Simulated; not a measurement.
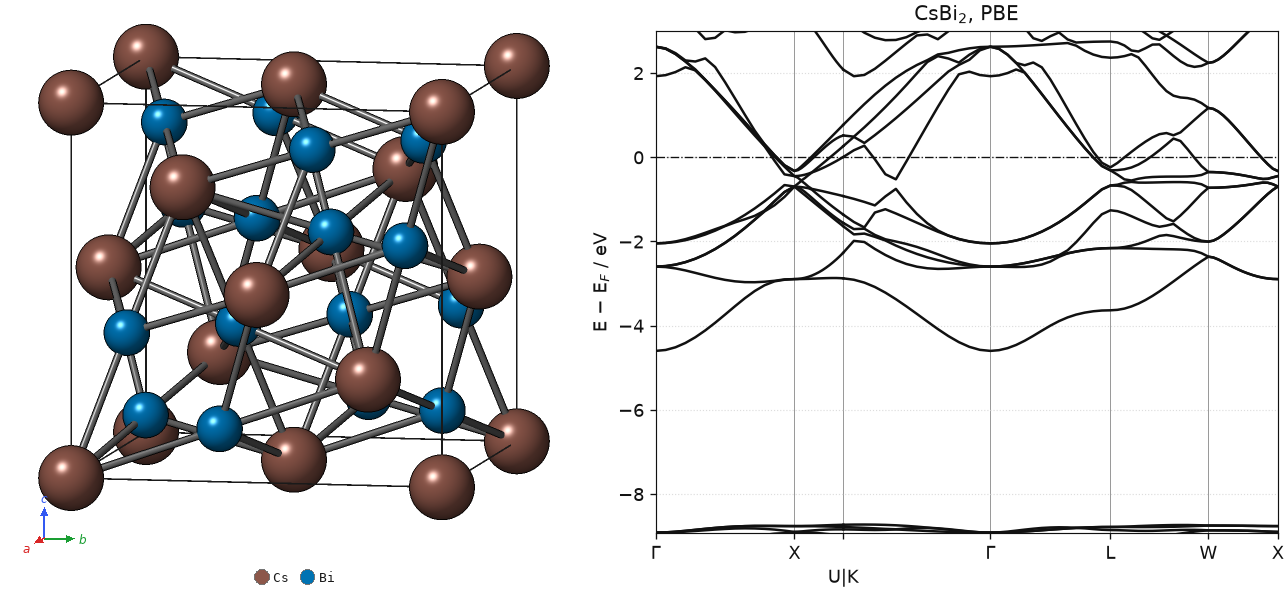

Write a caption that states what the plot shows.

Band structure of CsBi₂, space group Fd-3m, 6 atoms in the cell, beside the structure. Level of theory: DFT PBE, scalar-relativistic, plane waves, PAW, no spin polarisation, 6×6×6 k mesh, 420 eV cutoff, Gaussian smearing of 0.1 eV. Energies are counted from the Fermi level.

A metal: 4 bands cross the Fermi level along this path. Bands cross the Fermi level on every line of the path.

Spin-orbit coupling is left out, which matters for Bi.

Timing: the PBE single point behind this (6 atoms in its input) took 68 s (wall time) on one thread of AMD EPYC 7B13 (Zen 3), with a peak memory of 0.88 GiB. The host was shared, and the program was a development build.
